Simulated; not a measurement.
**Nb$_{2}$O$_{5}$: density, localisation and related maps**

Input

```
crystal:
  lattice:
    - [6.4872092579, -1.9221783285, 0.0107157237]
    - [6.4872092579, 1.9221783285, 0.0107157237]
    - [-0.0520718738, 0.0, 4.0283885796]
  atoms:
    - { symbol: Nb, position: [0.8537999727, 0.8537999727, 0.9121892988] }
    - { symbol: Nb, position: [0.1457383179, 0.1457383179, 0.0876485995] }
    - { symbol: O, position: [0.8537457564, 0.8537457564, 0.4733738523] }
    - { symbol: O, position: [0.1464461628, 0.1464461628, 0.5268810357] }
    - { symbol: O, position: [0.0005580232, 0.0005580232, -0.0066935004] }
    - { symbol: O, position: [0.6865291451, 0.6865291451, 0.023766447] }
    - { symbol: O, position: [0.3154020647, 0.3154020647, 0.9836134922] }
basis:
  ecutwfc: 520.0
kpoints:
  mp_grid: { grid: [8, 8, 8] }
hamiltonian:
  xc: pbe
  pseudopotentials: { kind: paw, paw: { folder: soft_1 } }
scf:
  occupations: { method: gaussian, width: 0.05 }
output:
  forces: true
  stress: true
  eigenvalues: true
  write_density: true
  write_potential: true
  elf: true
  volumetric_format: npy
```

Run with:

```sh
dft run input.yaml --threads 4 --pin off --max-ram 8192MiB --backend cpu --events-out ev --progress --plain --runs-dir out
```

Below, planes, directions and counts refer to the conventional cell (a = 12.97 Å, b = 3.84 Å, c = 4.03 Å, α = 90.00°, β = 90.65°, γ = 90.00°).

Space group Cm; a point of a scan over the structure, not its minimum; a structure from a database of computed crystals, not necessarily the ambient phase; not relaxed (largest force 0.5 eV/Å); PAW files of the earlier set (soft_1).

Method: DFT PBE, scalar-relativistic, plane waves, PAW.

The density is the valence pseudo-density of a PAW calculation; it isn't the true density close to the nuclei.

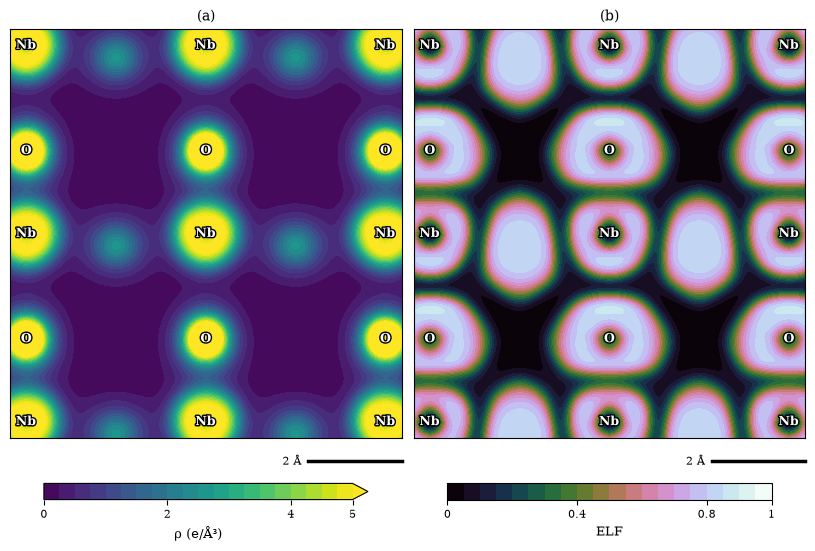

Figure 1. (a) valence pseudo-density; (b) electron localisation function on the (100) plane of the conventional cell.

Question: Interpret the plot.

Answer: The section cuts through Nb and O sites.
Atoms just off the plane (O, 0.5 Å away) can leave unmarked features too.
Nb–O (1.77 Å): ρ is about 1.5 e/Å³ halfway; the ELF peaks at about 0.75 in the valence shell of O, 0.5 Å from its nucleus, and drops to about 0.35 between the two atoms.
Between the atoms the lowest density in this plane is 0.01 e/Å³.
The features right at Nb lie inside the PAW spheres, where the map follows smoothed inner orbitals and isn't to be read closely.

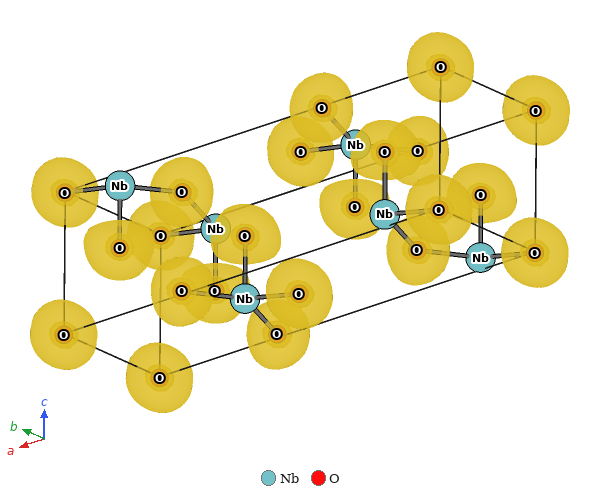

Figure 2. Isosurface of the electron localisation function at 0.7 (yellow), seen at an oblique angle. Only the valence region is drawn (cores and ρ < 0.01 e/Å³ removed). Sticks mark near contacts.

Question: Identify the bonds, lone pairs and shells in this picture.

Answer: The surface consists of ten regions wrapped around O (the valence shell of each), counted in one cell of 14 atoms. Any copies at cell faces, edges or corners count once. Along the contacts the grid gives the following. Nb–O (1.92 Å): the ELF peaks at about 0.80 in the valence shell of O, 0.6 Å from its nucleus, and drops to about 0.25 between the two atoms; no shared electron pair shows on this line.

Question: Does the calculation make it a metal, or give it a gap?

Answer: It is gapped, with a Kohn–Sham gap of 2.3 eV on the k-point mesh, an upper bound to the gap of this method.

The PBE single point behind this (7 atoms in its input) took 20 s of wall time on 4 threads of Arm Neoverse V2, with a peak memory of 0.81 GiB. The host was shared, so the time is rough. The program was a development build.
